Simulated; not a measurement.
One cell, run at 4 values of the k-point mesh.
System: CdS (F-43m, 2 atoms in the cell).
Method: DFT, PBE, all-electron LAPW, scalar-relativistic; cutoff 247.72 eV, Fermi–Dirac smearing of 0.01 eV.
ΔE is the free energy less its value at the densest setting, 11×11×11.
Dashed lines or grey bands mark the tolerance: 1 meV/atom and 0.1 GPa.
Values: 2×2×2, 4×4×4, 6×6×6 and 11×11×11.

### How do the results converge (to 1 meV/atom and 0.1 GPa)?

The free energy at the last setting but one, 6×6×6, is still more than 1 meV/atom from the densest setting's value, so the scan doesn't show it converged. It is off by 480 meV/atom at 2×2×2, 17 meV/atom at 4×4×4 and 1.2 meV/atom at 6×6×6 (always above it). The pressure is within 0.1 GPa of the densest setting's value from 6×6×6 on. It is off by 3.3 GPa at 2×2×2 and 0.16 GPa at 4×4×4 (always above it).

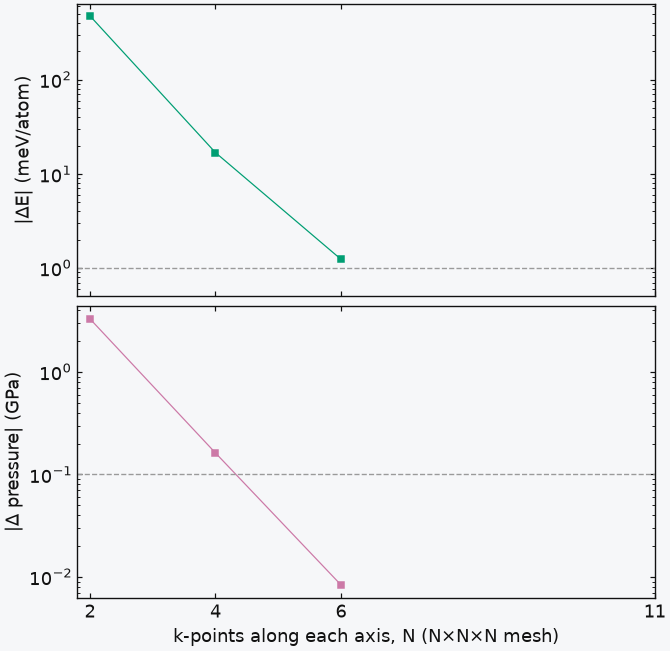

Run times: 4 timed runs behind this (inputs of 2 atoms) took 1.8 to 19 s of wall time each, on one thread (processor not recorded). The program was a development build.
